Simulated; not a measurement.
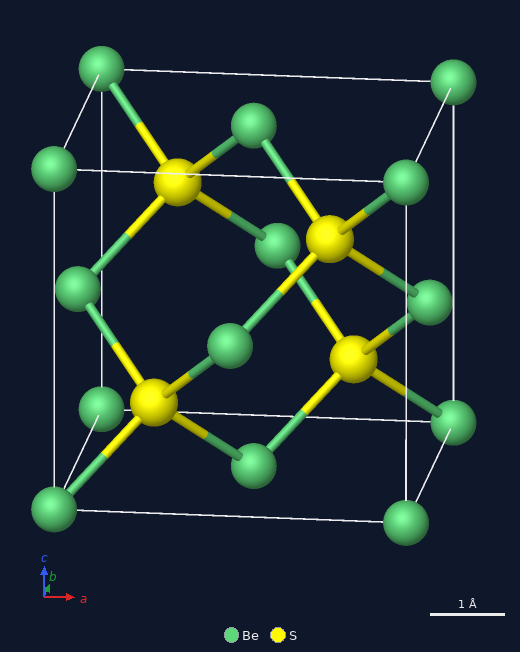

The starting point is a symmetric starting cell of BeS. The picture is a ball-and-stick view of the conventional cell (4 times the calculation's cell), seen from a free direction. Lengths and directions refer to the drawn axes.

Computed with an electronic-structure code, DFT PBEsol, scalar-relativistic, plane waves, PAW. Settings: plane-wave cutoff 420 eV; k-point mesh 8 × 8 × 8; occupations gaussian; smearing width 0.02 eV; no spin polarisation.

Change: All lengths are scaled by +3.1 % (volume +9.6 %), the atoms keeping their fractional coordinates. No relaxation follows. The starting cell wasn't computed here and needn't be at equilibrium, so pressure and forces aren't due to the change alone.

Input
```yaml
crystal:
  lattice:
    - [0.0, 2.50005375, 2.50005375]
    - [2.50005375, 0.0, 2.50005375]
    - [2.50005375, 2.50005375, 0.0]
  atoms:
    - { symbol: Be, position: [0.0, 0.0, 0.0] }
    - { symbol: S, position: [0.75, 0.75, 0.75] }
basis:
  ecutwfc: 420
kpoints:
  mp_grid: { grid: [8, 8, 8] }
hamiltonian:
  xc: pbesol
scf:
  occupations: { method: gaussian, width: 0.02 }
output:
  forces: true
  stress: true
  eigenvalues: true
  write_density: true
  write_potential: true
  elf: true
  volumetric_format: npy
```

Launched with:
```bash
dft run input.yaml --threads 1 --pin off --max-ram 1331MiB --backend cpu --events-out ev --progress --plain --runs-dir out
```

Question: What is the effect?

Answer: The pressure is −8.0 GPa (not all of it need come from the change, since the unchanged cell can be under pressure at this level too). All forces vanish by symmetry. Near-neighbour distances before and after: Be–S 2.100 → 2.165 Å. The space group stays F-43m (No. 216).

Drawn alike, the variant:

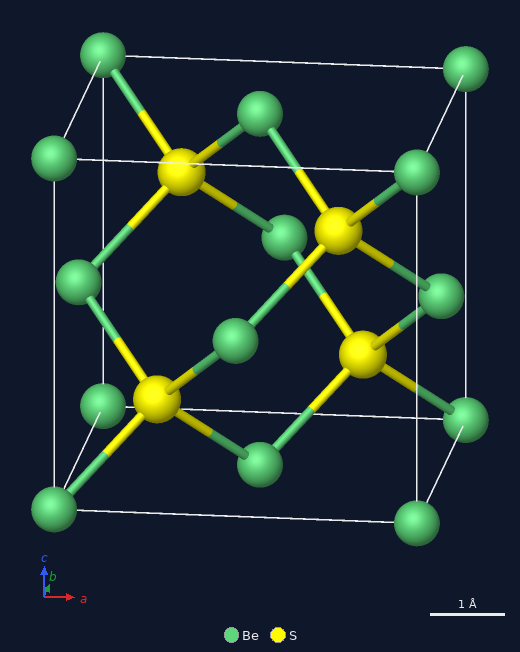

Run time: the PBEsol single point behind this (2 atoms in its input) took 2.8 s (wall time) on one thread (processor not recorded). The program was a development build.
